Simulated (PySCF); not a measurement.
# PbI2 (P-3m1) in PySCF: density of states with PBEsol

Aim: the density of states of PbI2 with PBEsol.

Everything below comes from runs of PySCF 2.14.0. Logs are shortened: lines on timing, memory, paths and dates and some standing lists are left out, and cuts for length are marked.

## (1) The structure

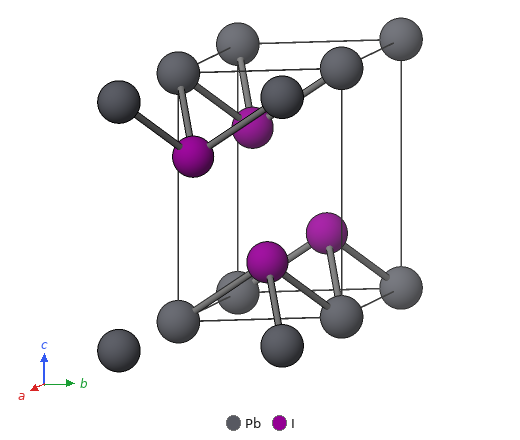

The structure, seen slightly off an axis (lead dark grey, iodine purple).

## (2) Density of states, PBEsol

Contents of run.py:

```python
import json
import numpy as np
from pyscf.pbc import gto, scf, dft, df

cell = gto.Cell()
cell.a = '''
  4.5550000000    0.0000000000    0.0000000000
 -2.2775000000    3.9447457142    0.0000000000
  0.0000000000    0.0000000000    6.9770000000'''
cell.atom = '''
Pb   0.0000000000    0.0000000000    0.0000000000
I    2.2775000002    1.3149152379    5.1280950000
I   -0.0000000002    2.6298304763    1.8489050000'''
cell.unit = 'A'
cell.basis = {'I': 'DZVP-MOLOPT-SR-GTH-q7', 'Pb': 'DZVP-MOLOPT-SR-GTH-q4'}
cell.pseudo = {'I': 'GTH-PBE-q7', 'Pb': 'GTH-PBE-q4'}
cell.ke_cutoff = 58  # hartree
cell.exp_to_discard = 0.02
cell.precision = 1e-08
cell.space_group_symmetry = True
cell.symmorphic = False
cell.max_memory = 2940  # MB
cell.verbose = 4
cell.build()

res = {}
kpts = cell.make_kpts([7, 7, 4], space_group_symmetry=True, time_reversal_symmetry=True)
cell.space_group_symmetry = False  # the mesh holds the operations; no search on the supercells of the integral code
mf = dft.KRKS(cell, kpts, xc='pbesol')
mf = mf.multigrid_numint()
mf = mf.smearing(sigma=0.00183747, method='fermi')  # hartree
mf.conv_tol = 1e-07
mf.max_cycle = 60

mf.kernel()
res.update(converged=bool(mf.converged), e_tot=mf.e_tot, nelec=cell.nelectron, nao=cell.nao, mesh=list(map(int, cell.mesh)), a=cell.lattice_vectors().tolist(), coords=cell.atom_coords().tolist(),
           mo_energy=[np.real(x).tolist() for x in mf.mo_energy], mo_occ=[np.real(x).tolist() for x in mf.mo_occ])
res.update(e_free=mf.e_free, e_zero=mf.e_zero)
res.update(kpts=kpts.kpts_scaled_ibz.tolist(), weights=kpts.weights_ibz.tolist())
res['parts'] = {k: float(np.real(v)) for k, v in mf.scf_summary.items() if np.isscalar(v)}
json.dump(res, open('results.json', 'w'))
if not mf.converged:
    raise SystemExit('SCF not converged')

print('levels (eV)')
for i, kp in enumerate(res['kpts'][:40]):
    print('k %7.4f %7.4f %7.4f  ' % tuple(kp), ' '.join('%.3f' % (x * 27.211386) for x in res['mo_energy'][i][:14]))

mf = mf.to_khf()  # unfold to the whole mesh
kpts = mf.kpts
# Mulliken populations
dm, s = np.asarray(mf.make_rdm1()), np.asarray(mf.get_ovlp())
sites = cell.aoslice_by_atom()[:, 2:]
tot = np.einsum('kij,kji->i', dm, s).real / len(kpts)
res['mulliken'] = [cell.atom_charge(i) - tot[a0:a1].sum() for i, (a0, a1) in enumerate(sites)]
print('Mulliken charges', np.round(res['mulliken'], 5))

# density of states, Gaussians of 0.15 eV
e = np.asarray(mf.mo_energy).real.reshape(1, -1) * 27.211386
ef = mf.get_fermi()
ef = np.max(ef) * 27.211386
x = np.arange(-15, 10.01, 0.1) + round(ef, 1)
dos = np.exp(-((x[:, None, None] - e) / 0.15) ** 2 / 2).sum(-1).T / (0.15 * np.sqrt(2 * np.pi) * len(kpts)) * 2
res.update(dos_e=x.tolist(), dos=dos.tolist())
for a, b in zip(x[::5], dos.T[::5]):
    print('%8.2f' % a, ' '.join('%9.4f' % y for y in b))

# density on a uniform mesh
grids = dft.gen_grid.UniformGrids(cell)
grids.mesh = [25, 25, 37]
grids.build()
ni = dft.numint.KNumInt()
rho = [ni.get_rho(cell, x, grids, kpts) for x in [dm]]
np.save('rho.npy', np.reshape(rho, (-1, *grids.mesh)))
res['done'] = True
json.dump(res, open('results.json', 'w'))
```

Potentials or basis: DZVP-MOLOPT-SR/GTH-PBE (potentials made for PBE).

The run is started by

```bash
> OMP_NUM_THREADS=2 python -u run.py > log
```

Output:

```text
Discarded 0 diffused primitive functions, 0 contracted functions

PySCF version 2.14.0

[INPUT] verbose = 4
[INPUT] num. atoms = 3
[INPUT] num. electrons = 18
[INPUT] charge = 0
[INPUT] spin (= nelec alpha-beta = 2S) = 0
[INPUT] symmetry False subgroup None
[INPUT] Mole.unit = A
[INPUT] Symbol           X                Y                Z      unit          X                Y                Z       unit  Magmom
[INPUT]  1 Pb     0.000000000000   0.000000000000   0.000000000000 AA    0.000000000000   0.000000000000   0.000000000000 Bohr   0.0
[INPUT]  2 I      2.277500000200   1.314915237900   5.128095000000 AA    4.303851249075   2.484829676648   9.690695090751 Bohr   0.0
[INPUT]  3 I     -0.000000000200   2.629830476300   1.848905000000 AA   -0.000000000378   4.969659354241   3.493924080339 Bohr   0.0

nuclear repulsion = -23.9447349229844
number of shells = 9
number of NR pGTOs = 135
number of NR cGTOs = 39
basis = {'I': 'DZVP-MOLOPT-SR-GTH-q7', 'Pb': 'DZVP-MOLOPT-SR-GTH-q4'}
ecp = {}
lattice vectors  a1 [8.607702497, 0.000000000, 0.000000000]
                 a2 [-4.303851249, 7.454489031, 0.000000000]
                 a3 [0.000000000, 0.000000000, 13.184619171]
dimension = 3
low_dim_ft_type = None
Cell volume = 846.005
exp_to_discard = 0.02
rcut = 29.603194992174124 (nimgs = [4 4 3])
precision = 1e-08
pseudo = {'I': 'GTH-PBE-q7', 'Pb': 'GTH-PBE-q4'}
ke_cutoff = 58
    = [31 31 47] mesh (45167 PWs)
[Cell] Point group symbol:  -3m
time reversal: False
k-points in IBZ                         weights
  0:  0.000000,  0.000000,  0.000000    0/196
  1:  0.000000,  0.000000,  0.500000    0/196
  2:  0.000000,  0.000000,  0.750000    1/196
  3:  0.571429,  0.428571,  0.000000    6/196
  4:  0.571429,  0.428571,  0.250000    6/196
  5:  0.571429,  0.428571,  0.500000    6/196
[... 20 lines left out ...]
 26:  0.857143,  0.857143,  0.500000    6/196
 27:  0.857143,  0.857143,  0.750000    12/196

******** <class 'pyscf.pbc.scf.smearing.SmearingKsymAdaptedKRKS'> ********
method = SmearingKsymAdaptedKRKS
initial guess = minao
damping factor = 0
level_shift factor = 0
DIIS = <class 'pyscf.scf.diis.CDIIS'>
diis_start_cycle = 1
diis_space = 8
diis_damp = 0
SCF conv_tol = 1e-07
SCF conv_tol_grad = None
SCF max_cycles = 60
direct_scf = True
direct_scf_tol = 1e-13

******** PBC SCF flags ********
N kpts (BZ) = 196
N kpts (IBZ) = 28
Exchange divergence treatment (exxdiv) = ewald
    madelung (= occupied orbital energy shift) = 0.052011873507418954
    Total energy shift due to Ewald probe charge = -1/2 * Nelec*madelung = -0.468106861567
DF object = <pyscf.pbc.df.fft.FFTDF object>
XC functionals = pbesol
small_rho_cutoff = 0
Uniform grid, mesh = [31 31 47]
Set gradient conv threshold to 0.000316228
nelec by numeric integration = 17.99999999999865
init E= -26.3773278222743
    sigma = 0.00183747  Optimized mu = 0.152200264271  entropy = 2.10826126945e-11
nelec by numeric integration = 17.99999999984278
    Total E(T) = -26.4880848996931  Free energy = -26.4880848996932  E0 = -26.4880848996932
cycle= 1 E= -26.4880848996931  delta_E= -0.111  |g|=  1.2  |ddm|= 11.6
    sigma = 0.00183747  Optimized mu = 0.128033901987  entropy = 1.25350431653e-06
nelec by numeric integration = 17.99999999957839
    Total E(T) = -26.3512677688645  Free energy = -26.3512677711677  E0 = -26.3512677700161
cycle= 2 E= -26.3512677688645  delta_E= 0.137  |g|= 2.87  |ddm|= 7.95
    sigma = 0.00183747  Optimized mu = 0.136021402817  entropy = 1.09804040764e-09
nelec by numeric integration = 17.999999999749175
    Total E(T) = -26.5159187484644  Free energy = -26.5159187484664  E0 = -26.5159187484654
cycle= 3 E= -26.5159187484644  delta_E= -0.165  |g|= 0.0932  |ddm|= 5.25
    sigma = 0.00183747  Optimized mu = 0.13692203789  entropy = 6.18304342981e-10
nelec by numeric integration = 17.999999999758092
    Total E(T) = -26.5161137938515  Free energy = -26.5161137938527  E0 = -26.5161137938521
cycle= 4 E= -26.5161137938515  delta_E= -0.000195  |g|= 0.0159  |ddm|= 0.305
    sigma = 0.00183747  Optimized mu = 0.137052409304  entropy = 7.00975379054e-10
nelec by numeric integration = 17.999999999755854
    Total E(T) = -26.5161236979263  Free energy = -26.5161236979276  E0 = -26.516123697927
cycle= 5 E= -26.5161236979263  delta_E= -9.9e-06  |g|= 0.00209  |ddm|= 0.0621
    sigma = 0.00183747  Optimized mu = 0.136976721564  entropy = 6.94312150984e-10
nelec by numeric integration = 17.99999999975612
    Total E(T) = -26.5161238768942  Free energy = -26.5161238768955  E0 = -26.5161238768949
cycle= 6 E= -26.5161238768942  delta_E= -1.79e-07  |g|= 0.0002  |ddm|= 0.0087
    sigma = 0.00183747  Optimized mu = 0.136976482408  entropy = 6.94026690496e-10
nelec by numeric integration = 17.999999999756135
    Total E(T) = -26.5161238777131  Free energy = -26.5161238777144  E0 = -26.5161238777137
cycle= 7 E= -26.5161238777131  delta_E= -8.19e-10  |g|= 3.06e-06  |ddm|= 0.000423
    sigma = 0.00183747  Optimized mu = 0.13697651096  entropy = 6.93994266608e-10
nelec by numeric integration = 17.99999999975614
    Total E(T) = -26.5161238777129  Free energy = -26.5161238777141  E0 = -26.5161238777135
Extra cycle  E= -26.5161238777129  delta_E= 2.13e-13  |g|= 5.09e-06  |ddm|= 1.98e-05
converged SCF energy = -26.5161238777129
levels (eV)
k  0.0000  0.0000  0.0000   -9.536 -8.766 -4.265 1.433 1.619 1.619 1.660 1.660 1.934 5.085 5.947 5.947 10.281 10.787
k  0.0000  0.0000  0.5000   -9.367 -9.001 -4.056 0.703 1.486 1.486 1.838 1.838 2.656 4.747 5.733 5.733 9.960 10.323
k  0.0000  0.0000  0.7500   -9.467 -8.868 -4.162 0.983 1.527 1.527 1.775 1.775 2.374 4.919 5.837 5.837 10.118 10.534
k  0.5714  0.4286  0.0000   -8.924 -8.680 -4.745 -0.402 0.172 0.529 1.131 1.828 2.245 5.438 6.284 7.274 7.940 11.367
k  0.5714  0.4286  0.2500   -8.881 -8.724 -4.743 -0.716 0.357 0.608 1.667 1.679 1.991 5.624 6.469 6.555 8.137 11.817
k  0.5714  0.4286  0.5000   -8.840 -8.763 -4.771 -0.778 0.740 0.853 1.254 1.464 1.941 5.929 6.404 6.753 8.488 11.575
[... 20 lines left out ...]
k  0.8571  0.8571  0.5000   -9.128 -8.871 -4.389 0.245 0.675 0.924 1.380 1.558 2.438 5.643 6.455 6.603 9.408 10.073
k  0.8571  0.8571  0.7500   -9.216 -8.765 -4.419 0.124 0.519 1.043 1.407 1.877 2.399 5.759 6.077 6.507 9.295 10.099
Mulliken charges [ 0.27235 -0.13618 -0.13618]
  -12.30    0.0000
  -11.80    0.0000
  -11.30    0.0000
  -10.80    0.0000
  -10.30    0.0000
   -9.80    0.0280
[... 43 lines left out ...]
   12.20    2.0085
   12.70    1.9226
```

Wall time 6.7 min (2 threads of Intel Xeon at 2.50GHz (Skylake/Cascade Lake), shared host); peak memory 2 GiB.

Results:

```
Free energy            : -721.5405 eV
Band gap on the k mesh : 2.09 eV, direct
Mulliken charges       : Pb +0.27; I -0.14 e
```

States per cell in windows of 0.5 eV (zero at the valence-band top; states under -8 eV left out):
```tsv
from (eV)	total
-8.0	0.35
-7.5	1.30
-7.0	0.34
-6.5	0.00
-6.0	0.00
-5.5	0.00
-5.0	0.00
-4.5	0.00
-4.0	0.06
-3.5	0.83
-3.0	1.41
-2.5	1.92
-2.0	1.75
-1.5	2.42
-1.0	2.16
-0.5	1.36
0.0	0.08
0.5	0.00
1.0	0.00
1.5	0.00
2.0	0.08
2.5	0.59
3.0	1.83
3.5	2.10
4.0	1.18
4.5	0.23
5.0	0.11
5.5	0.50
6.0	0.55
6.5	0.47
7.0	0.73
7.5	0.82
```

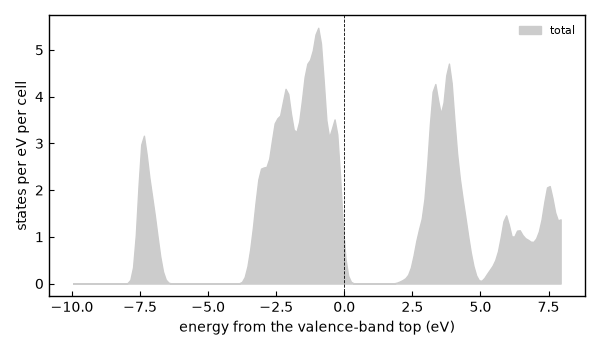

Density of states, up to where the computed bands end.

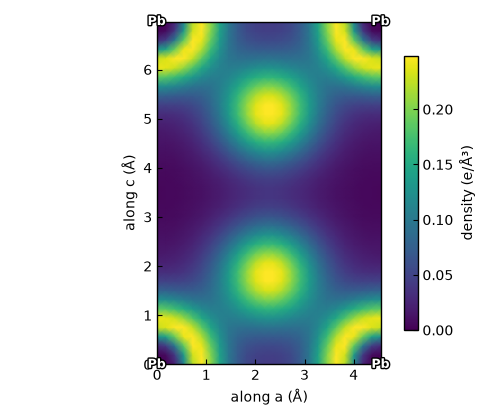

Electron density as the program wrote it (valence density sampled at the points) in the ac plane at y = 0.000 (fractional), which holds Pb.

Caveat: Mulliken charges move with the basis; spin-orbit coupling is left out, which moves the levels of the heavy elements; an odd mesh through Γ misses points on the zone boundary, where band edges often lie; the basis of atomic orbitals isn't converged, which shifts pressures, moduli and gaps.
